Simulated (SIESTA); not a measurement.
**ZrSeS: 7 runs along one coordinate**

System: ZrSeS (P3m1, 3 atoms in the cell).
Method: Kohn-Sham DFT of a periodic cell, PBEsol, PseudoDojo 0.4 standard, converted to PSML, no spin polarisation (SIESTA 5.4.2).

The 7 runs differ only in the geometry, by an even scaling of the cell at fixed fractional positions. The structure derives from a Materials Project entry.

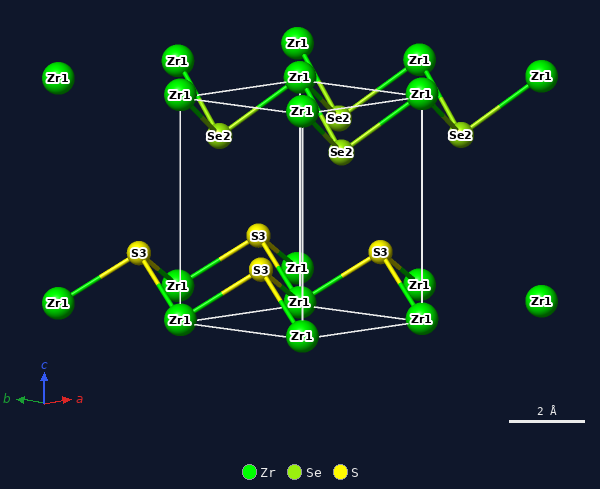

Figure 1. The structure of run 4 (ball-and-stick view of the cell of the calculation, repeated 2 × 2 × 1, seen at an oblique angle; atoms are numbered from 1 in the order of the input). An atom can appear more than once, as a periodic image.

**Input of run 4**
```
SystemName                      ZrSeS
SystemLabel                     ZrSeS
NumberOfSpecies                 3
NumberOfAtoms                   3
%block ChemicalSpeciesLabel
  1  40 Zr
  2  34 Se
  3  16 S
%endblock ChemicalSpeciesLabel

LatticeConstant                 1.0 Ang
%block LatticeVectors
     3.7500238339     0.0000000000     0.0000000000
    -1.8750119169     3.2476159049     0.0000000000
     0.0000000000     0.0000000000     6.2348208942
%endblock LatticeVectors
AtomicCoordinatesFormat         Fractional
%block AtomicCoordinatesAndAtomicSpecies
     0.0000000000     0.0000000000     0.0125095500  1  Zr
     0.6666666667     0.3333333333     0.7533784300  2  Se
     0.3333333333     0.6666666667     0.2341120300  3  S
%endblock AtomicCoordinatesAndAtomicSpecies

%block kgrid.MonkhorstPack
    8   0   0  0.0
    0   8   0  0.0
    0   0   5  0.0
%endblock kgrid.MonkhorstPack
XC.Functional                   GGA
XC.Authors                      PBEsol
PAO.BasisSize                   DZP
PAO.EnergyShift                 0.003 Ry
Mesh.Cutoff                     800 Ry
OccupationFunction              FD
ElectronicTemperature           0.05 eV
MaxSCFIterations                120
SCF.MustConverge                false
SCF.Mixer.Method                Pulay
SCF.Mixer.Weight                0.25
SCF.Mixer.History               8
SCF.DM.Tolerance                5.0e-05
SCF.H.Tolerance                 1.0e-03 eV
WriteForces                     true
Charge.Mulliken                 end
%block PAO.Basis
  Zr 5
  n=4 0 2
    3.497 0.000
  n=5 0 2
    8.986 0.000
  n=4 1 2
    4.065 0.000
  n=5 1 1
    8.986
  n=4 2 2
    7.326 0.000
  Se 4
  n=4 0 2
    5.129 0.000
  n=4 1 2
    6.708 0.000
  n=3 2 2
    2.662 0.000
  n=4 2 1
    6.708
%endblock PAO.Basis
```

Command:
```bash
siesta ZrSeS.fdf > ZrSeS.out 2>&1
```

Lattice vectors (Å) and fractional positions of run 4:
```
   3.750024    0.000000    0.000000
  -1.875012    3.247616    0.000000
   0.000000    0.000000    6.234821
Zr  0.000000  0.000000  0.012510
Se  0.666667  0.333333  0.753378
S   0.333333  0.666667  0.234112
```

Run 5 differs from it as follows:
```diff
-     3.7500238339     0.0000000000     0.0000000000
-    -1.8750119169     3.2476159049     0.0000000000
-     0.0000000000     0.0000000000     6.2348208942
+     3.7748591526     0.0000000000     0.0000000000
+    -1.8874295762     3.2691239218     0.0000000000
+     0.0000000000     0.0000000000     6.2761123021
```

**Results, with one run withheld**

```tsv
run	volume per atom (Å³)	free energy per atom, from the lowest run given (meV)	pressure (GPa)	gap on the mesh (eV)
1	23.792	14.69	4.39	0.46
2	24.298	4.20	2.30	0.49
3	24.804	0.00	0.41	0.52
4	25.311	1.47	−1.30	0.55
5	25.817	?	?	?
6	26.323	19.22	−4.21	0.60
7	26.829	34.60	−5.45	0.62
```

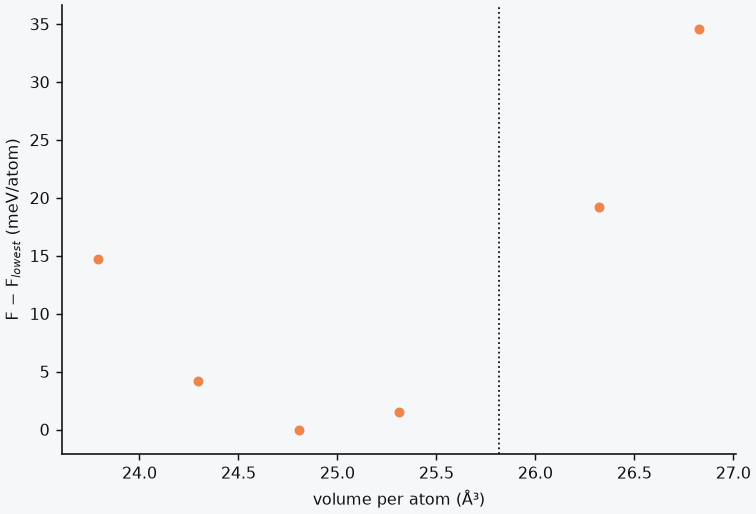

Figure 2. Free energy per atom of the runs given; the dotted line marks run 5.

Fit the runs given and predict run 5.

A cubic polynomial in V^(−2/3) (the Birch–Murnaghan form), fitted to the 6 runs given, misses them by at most 0.01 meV per atom. With x = V^(−2/3) − 0.11638 Å⁻², it reads F = 0.61124 − 1823.6 x + 1.0971e+06 x² + 1.0601e+05 x³ (meV per atom). At run 5 it gives 8.04 meV per atom, and the run itself gives 8.05. The slope of the fit gives a pressure −dF/dV of −2.84 GPa there, and the run prints −2.83 GPa. The fit has its minimum at 24.920 Å³ per atom, where V d²F/dV² gives 86.2 GPa. Cell shape and fractional positions are held, so this is the stiffness under even scaling; the relaxed bulk modulus wasn't computed and can be far lower in a crystal of layers, chains or molecules like this one. The gap on the mesh goes, without turning, from 0.46 eV in run 1 to 0.62 eV in run 7; run 5 has 0.58 eV. These are gaps of this functional on this mesh, which can miss the band edges; they aren't the measured gap.

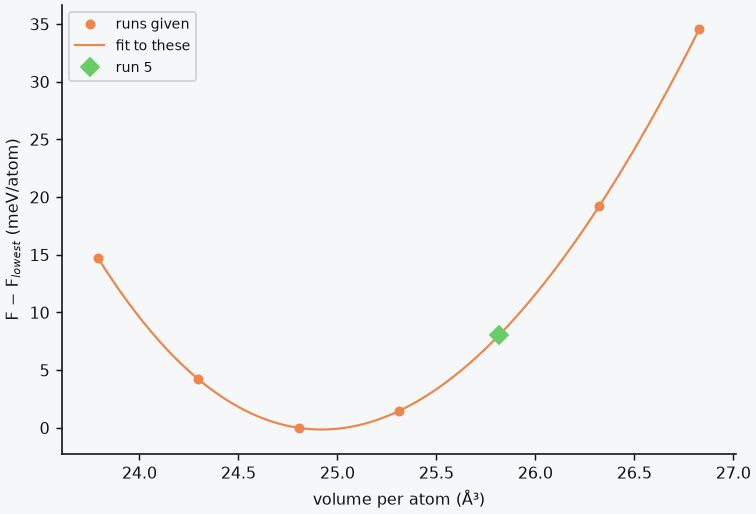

Figure 3. The fit and the withheld run.

**Some lines of the output (run 5)**
```
[...]
outcell: Cell volume (Ang**3)        :     77.4503
stepf: Fermi-Dirac step function
siesta: Etot    =     -4973.624249
siesta: FreeEng =     -4973.624249
        iscf     Eharris(eV)        E_KS(eV)     FreeEng(eV)     dDmax    Ef(eV) dHmax(eV)
siesta: E_KS(eV) =            -4975.3621
siesta: E_KS - E_eggbox =     -4975.3621
siesta: Etot    =     -4975.362083
siesta: FreeEng =     -4975.362181
siesta:         Fermi =      -5.574161
siesta: Cell volume =         77.450253 Ang**3
    Orbital volume contribution        =           3.079471 eV
```

Notes: Points of doubt noted for this run: mulliken charges of long orbitals. With a small basis of atomic orbitals these values can differ much from converged plane-wave results.

Run times: 7 timed runs behind this (PBEsol single point; inputs of 3 atoms) took 57 to 61 s of wall time each (median 60 s), on one thread of Arm Neoverse V2. The hosts were shared with other jobs, which can slow a run.
